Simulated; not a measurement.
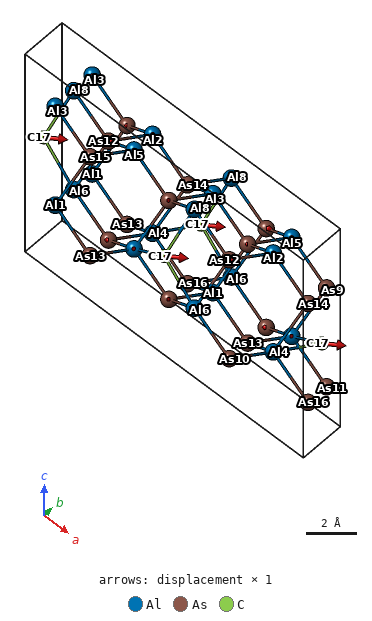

A relaxation of a defect cell of composition Al₈As₈C. The starting structure is drawn; red arrows show the displacements, at their true length.

Style: ball-and-stick. Shown: the conventional cell (2 times the calculation's cell) (origin shifted), slightly off an axis. Lengths and directions refer to the drawn axes.

Case: C interstitial, charge +0, atoms relaxed.

All numbers below come from DFT PBEsol, scalar-relativistic, plane waves, PAW. Set-up: plane-wave cutoff 420 eV; k-point mesh 2 × 2 × 2; occupations gaussian; smearing width 0.02 eV; no spin polarisation; atoms relaxed in a fixed cell; force threshold 0.02 eV/Å; at most 60 steps.

> Atoms of which element are displaced furthest, and by how much?

Carbon: up to 1.03 Å, against 0.27 Å for arsenic.

> Describe the change and its energy.

After 9 accepted moves (10 points after the start) the energy has fallen by 1.062 eV per cell of the calculation. Largest force component: 0.63 eV/Å at the start, 0.012 eV/Å at the end. 1 step only repeated the SCF at the same geometry. The largest move is that of the C atom, 1.03 Å along [1 0 1]. By element the largest moves are C 1.03 Å, As 0.27 Å, Al 0.25 Å. The lattice vectors keep their values. Among the contacts that change: Al–C 2.560 → 3.405 Å, As–C 2.654 → 1.902 Å, Al–C 2.420 → 1.943 Å, Al–C 2.292 → 1.943 Å. New near contacts form: As–C (2.65 → 1.90 Å). Among the angles between lasting bonds that change: Al–C–Al 116.8° → 178.3°, As–Al–C 177.3° → 143.8°, As–Al–C 175.4° → 143.7°. The run may lie on a higher electronic state than the lowest, so the end point isn't shown to be the ground-state structure. The run took 25 s on 4 threads of Intel(R) Xeon(R) 6975P-C (Granite Rapids), with other jobs on the host, peak memory 1.3 GiB.

Limits of the set-up: the k-point mesh may be coarse for a cell with partly filled bands; the periodic images lie only 8.0 Å apart, so the values are limited by the cell's size.
